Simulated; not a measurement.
Input

```
crystal:
  lattice:
    - [0.0, -3.783558, 0.0]
    - [3.783558, 0.0, 0.0]
    - [-1.891779, 1.891779, 7.453237]
  atoms:
    - { symbol: K, position: [0.0, 0.0, 0.0], spin: 0.02 }
    - { symbol: Fe, position: [0.75, 0.25, 0.5], spin: 2.85 }
    - { symbol: Fe, position: [0.25, 0.75, 0.5], spin: 2.85 }
    - { symbol: Se, position: [0.641183, 0.641183, 0.282366], spin: 0.07 }
    - { symbol: Se, position: [0.358817, 0.358817, 0.717634], spin: 0.07 }
magnetization:
  spin_polarized: true
basis:
  ecutwfc: 420
  fft_grid_basis: typed
kpoints:
  mp_grid: { grid: [8, 8, 8] }
hamiltonian:
  xc: pbe
  pseudopotentials: { kind: paw }
scf:
  occupations: { method: gaussian, width: 0.05 }
  n_extra_bands: 10
output:
  forces: true
  stress: false
  eigenvalues: true
  bader: false
  write_density: false
  volumetric_format: npy
  populations: true
  band_densities:
    - { e_range: [-0.25, 0.25] }
    - { e_range: [-1.2, 0.0] }
    - { e_range: [0.0, 1.2] }
    - { e_range: [-6.02, -4.0] }
    - { e_range: [-4.0, -2.0] }
    - { e_range: [-14.69, -12.82] }
  dos:
    e_range: [-30, 8]
    de: 0.02
    method: { smearing: { sigma: 0.03, scheme: gaussian } }
    projected: { site_lists: { Fe: [Fe], K: [K], Se: [Se] } }
checkpoint:
  read: start.run
  write: ck
  compress: false
  write_wavefunctions: false
  write_every: 100000
```

Run with:

```sh
dft run input.yaml --threads 2 --pin off --max-ram 4096MiB --backend cpu --events-out ev --progress --plain --runs-dir out
```

The picture shows the conventional cell (a = 3.78 Å, b = 3.78 Å, c = 14.91 Å, α = 90.00°, β = 90.00°, γ = 90.00°).

Space group I4/mmm; spin-polarised. Net moment 6.1 μB in the 5-atom cell of the calculation; other magnetic orders weren't tried. The cell comes from a database of computed structures, not from a measurement.

All numbers below come from DFT PBE, scalar-relativistic, plane waves, PAW.

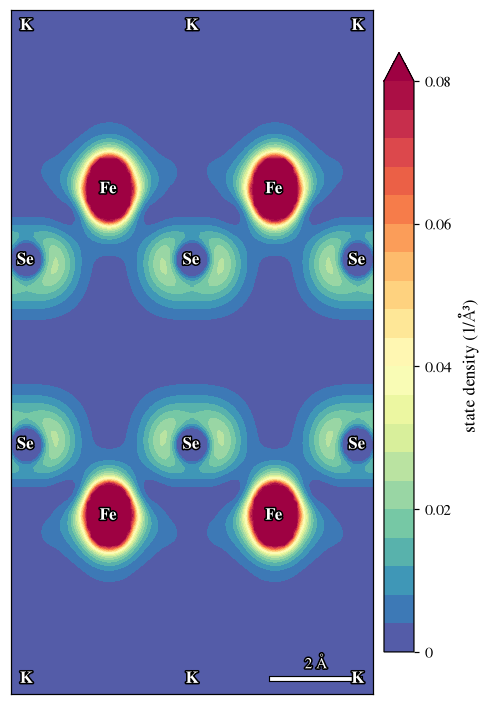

KFe$_{2}$Se$_{2}$. Density of the Kohn–Sham states from −0.25 to +0.25 eV about the Fermi level (the states at the Fermi level), scaled to one electron a cell: a map on the (010) plane of the conventional cell.

Core electrons are frozen (PAW), so the fields are smoothed inside the atomic spheres.

Which atoms and orbitals make up these states?

Answer. Löwdin projections on the PAW files' atomic orbitals give Fe 3d (65 %) and Se 4p (30 %).
In space (atomic cells sized by Bader volumes) the density divides as Fe about 65 %, Se about 35 % and K little.
Its net spin polarisation is −6 % (up less down).
Little of the density lies between the atoms' surroundings.

The run took 27 s on 2 threads of Arm Neoverse N1, on a shared host, peak memory 0.65 GiB.
